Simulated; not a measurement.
TiO: single-point calculation (part 1 of 2)

The run: single-point calculation of TiO (C2/m, 40 atoms in the cell). Method and program: DFT PBE, scalar-relativistic, plane waves, PAW, no spin polarisation.

The structure derives from an entry of the Crystallography Open Database.

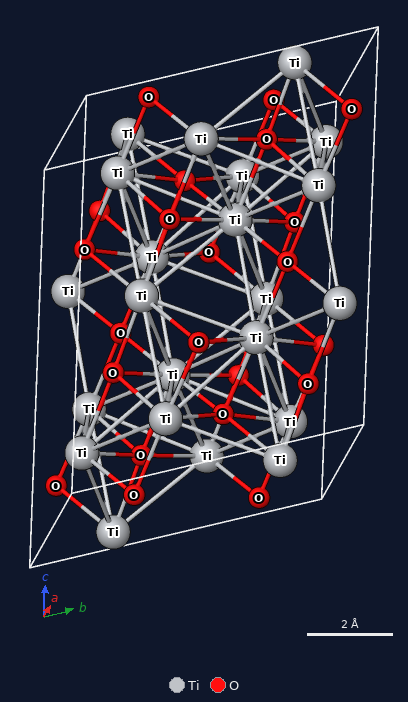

Figure 1. The structure as given in the input (ball-and-stick view of the cell of the calculation, seen at an oblique angle). Near neighbours in the crystal (not all of them lie inside the picture): Ti has 4 O at 2.03 to 2.23 Å and 10 Ti at 2.89 to 3.03 Å; Ti has 5 O at 1.95 to 2.17 Å and 9 Ti at 2.89 to 2.99 Å; Ti has 5 O at 2.07 to 2.11 Å and 10 Ti at 2.89 to 3.03 Å; O has 5 Ti at 1.95 to 2.23 Å; O has 4 Ti at 2.04 to 2.07 Å.

**Key numbers**

| quantity | value |
| --- | --- |
| outcome | converged |
| space group (tolerance 0.01 Å) | C2/m (12) |
| electrons treated | 360 |
| free energy | −61391.4019 eV |
| Fermi energy | 14.666 eV |
| gap on the k-point mesh | none (metallic) |
| largest force (length of the vector) | 2.115 eV/Å |
| hardware | 4 threads of Arm Neoverse V1, 24 GiB of memory available, shared host |
| wall time | 16 s (CPU time 58 s) |
| peak memory | 2.2 GiB |

**Input file**
```yaml
crystal:
  lattice:
    - [-1.763556, 4.142, 5.58309]
    - [-1.763556, -4.142, 5.58309]
    - [7.576444, 0.0, 5.58309]
  atoms:
    - { symbol: Ti, position: [0.25, 0.25, 0.0] }
    - { symbol: Ti, position: [0.75, 0.75, 0.0] }
    - { symbol: Ti, position: [0.25, 0.75, 0.5] }
    - { symbol: Ti, position: [0.75, 0.25, 0.5] }
    - { symbol: Ti, position: [0.914, 0.914, 0.336] }
    - { symbol: Ti, position: [0.414, 0.414, 0.336] }
    - { symbol: Ti, position: [0.914, 0.414, 0.836] }
    - { symbol: Ti, position: [0.414, 0.914, 0.836] }
    - { symbol: Ti, position: [0.086, 0.086, 0.664] }
    - { symbol: Ti, position: [0.586, 0.586, 0.664] }
    - { symbol: Ti, position: [0.086, 0.586, 0.164] }
    - { symbol: Ti, position: [0.586, 0.086, 0.164] }
    - { symbol: Ti, position: [0.1633, 0.1633, 0.34] }
    - { symbol: Ti, position: [0.6633, 0.6633, 0.34] }
    - { symbol: Ti, position: [0.1633, 0.6633, 0.84] }
    - { symbol: Ti, position: [0.6633, 0.1633, 0.84] }
    - { symbol: Ti, position: [0.8367, 0.8367, 0.66] }
    - { symbol: Ti, position: [0.3367, 0.3367, 0.66] }
    - { symbol: Ti, position: [0.8367, 0.3367, 0.16] }
    - { symbol: Ti, position: [0.3367, 0.8367, 0.16] }
    - { symbol: O, position: [0.0715, 0.0715, 0.181] }
    - { symbol: O, position: [0.5715, 0.5715, 0.181] }
    - { symbol: O, position: [0.0715, 0.5715, 0.681] }
    - { symbol: O, position: [0.5715, 0.0715, 0.681] }
    - { symbol: O, position: [0.9285, 0.9285, 0.819] }
    - { symbol: O, position: [0.4285, 0.4285, 0.819] }
    - { symbol: O, position: [0.9285, 0.4285, 0.319] }
    - { symbol: O, position: [0.4285, 0.9285, 0.319] }
    - { symbol: O, position: [0.327, 0.327, 0.165] }
    - { symbol: O, position: [0.827, 0.827, 0.165] }
    - { symbol: O, position: [0.327, 0.827, 0.665] }
    - { symbol: O, position: [0.827, 0.327, 0.665] }
    - { symbol: O, position: [0.673, 0.673, 0.835] }
    - { symbol: O, position: [0.173, 0.173, 0.835] }
    - { symbol: O, position: [0.673, 0.173, 0.335] }
    - { symbol: O, position: [0.173, 0.673, 0.335] }
    - { symbol: O, position: [0.75, 0.75, 0.5] }
    - { symbol: O, position: [0.25, 0.25, 0.5] }
    - { symbol: O, position: [0.75, 0.25, 0.0] }
    - { symbol: O, position: [0.25, 0.75, 0.0] }
basis:
  ecutwfc: 420
  fft_grid_basis: typed
kpoints:
  mp_grid: { grid: [2, 2, 2] }
hamiltonian:
  xc: pbe
  pseudopotentials: { kind: paw }
scf:
  occupations: { method: gaussian, width: 0.05 }
output:
  forces: true
  stress: false
  eigenvalues: true
  bader: false
  write_density: true
  volumetric_format: npy
```

Run as:
```bash
dft run input.yaml --threads 4 --pin off --max-ram 10240MiB --backend cpu --events-out ev --progress --plain --runs-dir out
```

**Output**
```
Engine: dft, aarch64-unknown-linux-gnu
Pseudopotentials: kind: paw
Pseudopotential: Ti, paw, valence charge 12, recommended cutoff 420 eV (normal), Ti.paw
Pseudopotential: O, paw, valence charge 6, recommended cutoff 420 eV (normal), O.paw
Functional definition: PBE
  parameter kappa = 0.804
  parameter beta = 0.06672455060314922
  exchange = pbe_x(kappa = kappa, mu = beta*pi^2/3)
  correlation = pbe_c(beta = beta)
Crystal: 40 atoms, lattice volume = 431.978 Å³
Basis set: ecut = 420 eV, 8403 PW (Γ), exchange–correlation on 96×96×128 points (8 copies of the dense FFT grid, shifted against one another)
Bands: 220, of which v1, the nominal top of the filled ones, is band 180 counted from 1 (179 counted from 0)
Symmetry: 16 space group operations
Space group: C2/m (ITA 12), of the structure as read, at distance tolerance 7.6e-5 Å
k-points: 6 of 8
Non-local potential: Ti, projectors of the file, l = 0: 3, l = 1: 2, l = 2: 3, l = 3: 1
Non-local potential: O, projectors of the file, l = 0: 2, l = 1: 2, l = 2: 1
PAW form: soft (Blöchl's): semilocal exchange-correlation on the pseudo side does not see the compensation charge
PAW one-centre angular grid: Ti, 590 points (default); XC on 64 Gauss nodes
PAW one-centre angular grid: O, 110 points (default); XC on 64 Gauss nodes
Initial density: superposition of atomic densities (neutral atoms: chi_scale 0, normalization atom), corrected by the library's trained network
Initial wavefunctions: pseudopotential atomic-orbital guess
Functional: x = pbe(κ = 0.804, μ = 0.2195149727645171), c = pbe(β = 0.06672455060314922)
SCF iter   1: F=—  HF=-61391.512328 eV  |F-HF|=—  |Δ(HF+E_count)|=         —  Δρ=1.25e-2  dr2=1.23e0  ethr=1.77e-3  ⟨swp⟩=5.7  Hψ=5165  notcnv=0  defer=3
preconditioner: auto → LDOS  [metal: Δε(μ)=0.033 eV  Ē_g=9.473 eV  σ=0.050 eV  W_gap=0.34  n_scr=134 (ndim 8)  ℏωp=25.3 eV  f_vac=0.021  D(μ)=22.60/eV (n_scr^D=214)  β→1.0]
SCF iter   2: F=—  HF=-61391.487386 eV  |F-HF|=—  |Δ(HF+E_count)|=   2.49e-2  Δρ=1.07e-2  dr2=8.97e-1  ethr=3.42e-4  ⟨swp⟩=2.5  Hψ=2026  notcnv=0  defer=184
SCF iter   3: F=—  HF=-61391.404265 eV  |F-HF|=—  |Δ(HF+E_count)|=   8.31e-2  Δρ=2.32e-3  dr2=4.21e-2  ethr=2.49e-4  ⟨swp⟩=2.5  Hψ=1604  notcnv=0  defer=184
SCF iter   4: F=—  HF=-61391.401518 eV  |F-HF|=—  |Δ(HF+E_count)|=   2.75e-3  Δρ=3.99e-4  dr2=1.02e-3  ethr=1.17e-5  ⟨swp⟩=2.0  Hψ=1447  notcnv=0  defer=184
SCF iter   5: F=—  HF=-61391.401488 eV  |F-HF|=—  |Δ(HF+E_count)|=   3.02e-5  Δρ=1.05e-4  dr2=4.42e-5  ethr=2.83e-7  ⟨swp⟩=2.0  Hψ=1642  notcnv=0  defer=184
SCF iter   6: F=—  HF=-61391.401872 eV  |F-HF|=—  |Δ(HF+E_count)|=   3.84e-4  Δρ=3.07e-5  dr2=2.93e-6  ethr=1.23e-8  ⟨swp⟩=2.0  Hψ=2110  notcnv=0  defer=184
SCF iter   7: F=—  HF=-61391.401872 eV  |F-HF|=—  |Δ(HF+E_count)|=   5.47e-7  Δρ=9.84e-6  dr2=5.48e-7  ethr=8.15e-10  ⟨swp⟩=2.0  Hψ=2067  notcnv=0  defer=184
SCF iter   8: F=-61391.401872 eV  HF=-61391.401872 eV  |F-HF|=1.47e-8  |Δ(HF+E_count)|=   8.64e-9  Δρ=2.50e-6  dr2=2.28e-8  ethr=2.78e-11  ⟨swp⟩=11.2  Hψ=5757  notcnv=0
SCF 1 converged in 8 iterations: F = -61391.401872 eV  dr2 = 2.28e-8
  greatest PAW one-centre occupation: 0.999 electrons in one spin orbital (limit 2), on the Ti atom at site 11 (counted from 0), in its partial waves of l = 0
```

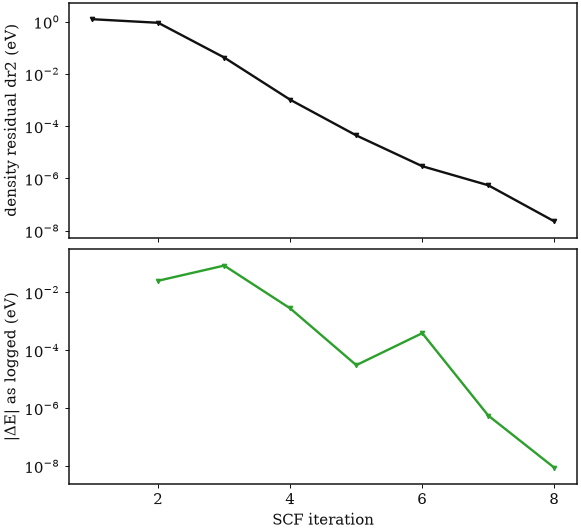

Figure 2. Convergence of the self-consistent field: density residual dr2 and size of the energy change against the SCF iteration. The residual falls at every step.

```
SCF converged after 8 iterations
Free energy (F): -61391.401872 eV
Harris-Foulkes:  -61391.401872 eV  (|F-HF|=1.47e-8)
Internal energy: -61391.375340 eV  (E = F + TS)
E sigma→0 (E₀):  -61391.388606 eV
Entropy (-TS):   -0.026533 eV (-0.663 meV/atom)
Fermi energy:    14.666011 eV
--- Per-component energies (eV) ---
  E_band       = -2733.895146
  E_kinetic    = 9014.500879
  E_local      = -21813.094479  (includes V_loc(G=0)·N_el)
  E_nonlocal   = 1110.852473
  E_hartree    = 8720.924589
  E_xc         = -3450.510082
  E_vxc        = -4358.269329  (∫ρ·V_xc dr)
  E_paw        = -24114.695380  (= ΣΔE_a)
  E_vpaw       = -4129.787282  (= ΣTr[D̂ρ^β])
  E_aug_tail   = 0.051260  (compensation charges beyond the density's cutoff)
  E_ewald      = -30859.404599
  E_smearing   = -0.026533  (= −TS)
  E_closure    = -0.000000  (closes the sum)
  Σ components = -61391.401872   (vs F -61391.401872, Δ=0.00e0)
--- Forces (eV/Å), atoms counted from 1 ---
  atom   1  Ti     0.00000000     0.00000000     0.00000000
  atom   2  Ti    -0.00000000     0.00000000    -0.00000000
  atom   3  Ti    -0.00000000     0.00000000    -0.00000000
  atom   4  Ti     0.00000000     0.00000000     0.00000000
  atom   5  Ti     1.12064724    -0.00000000    -0.28972183
  atom   6  Ti     1.12064724     0.00000000    -0.28972183
  atom   7  Ti     1.12064724    -0.00000000    -0.28972183
  atom   8  Ti     1.12064724     0.00000000    -0.28972183
  atom   9  Ti    -1.12064724     0.00000000     0.28972183
  atom  10  Ti    -1.12064724     0.00000000     0.28972183
  atom  11  Ti    -1.12064724    -0.00000000     0.28972183
  atom  12  Ti    -1.12064724     0.00000000     0.28972183
  atom  13  Ti     0.89900925    -0.00000000     0.38079397
  atom  14  Ti     0.89900925    -0.00000000     0.38079397
  atom  15  Ti     0.89900925     0.00000000     0.38079397
  atom  16  Ti     0.89900925    -0.00000000     0.38079397
  atom  17  Ti    -0.89900925    -0.00000000    -0.38079397
  atom  18  Ti    -0.89900925    -0.00000000    -0.38079397
  atom  19  Ti    -0.89900925     0.00000000    -0.38079397
  atom  20  Ti    -0.89900925     0.00000000    -0.38079397
  atom  21  O     -1.91578266     0.00000000     0.89638072
  atom  22  O     -1.91578266    -0.00000000     0.89638072
  atom  23  O     -1.91578266     0.00000000     0.89638072
  atom  24  O     -1.91578266    -0.00000000     0.89638072
  atom  25  O      1.91578266     0.00000000    -0.89638072
  atom  26  O      1.91578266    -0.00000000    -0.89638072
  atom  27  O      1.91578266    -0.00000000    -0.89638072
  atom  28  O      1.91578266     0.00000000    -0.89638072
  atom  29  O      0.01214500    -0.00000000     0.72511376
  atom  30  O      0.01214500     0.00000000     0.72511376
  atom  31  O      0.01214500    -0.00000000     0.72511376
  atom  32  O      0.01214500     0.00000000     0.72511376
  atom  33  O     -0.01214500     0.00000000    -0.72511376
  atom  34  O     -0.01214500     0.00000000    -0.72511376
  atom  35  O     -0.01214500    -0.00000000    -0.72511376
  atom  36  O     -0.01214500     0.00000000    -0.72511376
  atom  37  O      0.00000000     0.00000000     0.00000000
  atom  38  O      0.00000000     0.00000000    -0.00000000
  atom  39  O      0.00000000    -0.00000000     0.00000000
  atom  40  O      0.00000000     0.00000000     0.00000000
  max |Σ_I F_I| component: 1.55e-15 eV/Å
--- Band table (eV; the first three rows and the last of 6) ---
  k-point 0: bands = ["-43.1345", "-43.1213", "-43.0973", "-43.0973", "-43.0968", "-43.0968", "-43.0802", "-43.0774", "-42.9602", "-42.9524", "-42.9463", "-42.9463", "-42.9462", "-42.9462", "-42.9294", "-42.9290", "-42.5063", "-42.5063", "-42.5047", "-42.5019", "-19.7800", "-19.7780", "-19.7660", "-19.7660", "-19.7204", "-19.7096", "-19.7096", "-19.7044", "-19.7044", "-19.6821", "-19.6653", "-19.6548", "-19.6548", "-19.6461", "-19.5257", "-19.5257", "-19.4869", "-19.4838", "-19.4747", "-19.4580",
      "-19.4580", "-19.4441", "-19.4314", "-19.3724", "-19.3534", "-19.3463", "-19.3186", "-19.3130", "-19.3130", "-19.2938", "-19.2741", "-19.2683", "-19.2683", "-19.2678", "-19.2175", "-19.2166", "-19.2166", "-19.1903", "-19.1570", "-19.1473", "-19.1473", "-19.0787", "-19.0583", "-19.0583", "-19.0357", "-19.0344", "-19.0344", "-18.9911", "-18.9911", "-18.9755", "-18.9503", "-18.9395", "-18.9267", "-18.9267", "-18.9088", "-18.8618", "-18.4056", "-18.4046", "-18.3892", "-18.3892",
      "-6.6232", "-6.2329", "-6.0520", "-5.9993", "-5.9372", "-5.9060", "-5.8037", "-5.7627", "-5.7541", "-5.7541", "-5.6861", "-5.6861", "-5.6328", "-5.6328", "-5.4807", "-5.4807", "-4.9399", "-4.9399", "-4.9246", "-4.7777", "6.6602", "6.6602", "6.7236", "6.7236", "6.7331", "6.7331", "6.7651", "6.7651", "6.9201", "6.9478", "7.0469", "7.0469", "7.0934", "7.2291", "7.2291", "7.2739", "7.3711", "7.4350", "7.4765", "7.4978",
      "7.5312", "7.7913", "7.7913", "7.8317", "7.8317", "7.8317", "7.9448", "7.9973", "7.9973", "8.0032", "8.0654", "8.1277", "8.2032", "8.2079", "8.2079", "8.2288", "8.3769", "8.3769", "8.3788", "8.3788", "8.7419", "8.8200", "8.8716", "8.8901", "8.9238", "8.9967", "8.9967", "9.2246", "9.2246", "9.2329", "9.2430", "9.3167", "9.4550", "9.5762", "9.8702", "9.8945", "10.0431", "10.3786", "10.4523", "10.4523",
      "11.7393", "12.2335", "12.3975", "12.6764", "12.6802", "13.1312", "13.1312", "13.1439", "13.5639", "13.5639", "13.9016", "13.9016", "14.1047", "14.1478", "14.1783", "14.1783", "14.3825", "14.4513", "14.8069", "14.8540", "14.8909", "15.0258", "15.2288", "15.2360", "15.2360", "15.3734", "15.3734", "15.4007", "15.5836", "15.6046", "15.6098", "15.7202", "15.7202", "15.7217", "15.7217", "15.7473", "15.7817", "15.8087", "15.8087", "15.8837",
      "15.8837", "15.9882", "16.0594", "16.0594", "16.1842", "16.2363", "16.2363", "16.2544", "16.2931", "16.2931", "16.3005", "16.3005", "16.4067", "16.4187", "16.4187", "16.4264", "16.4525", "16.4924", "16.6460", "16.6956"]
```
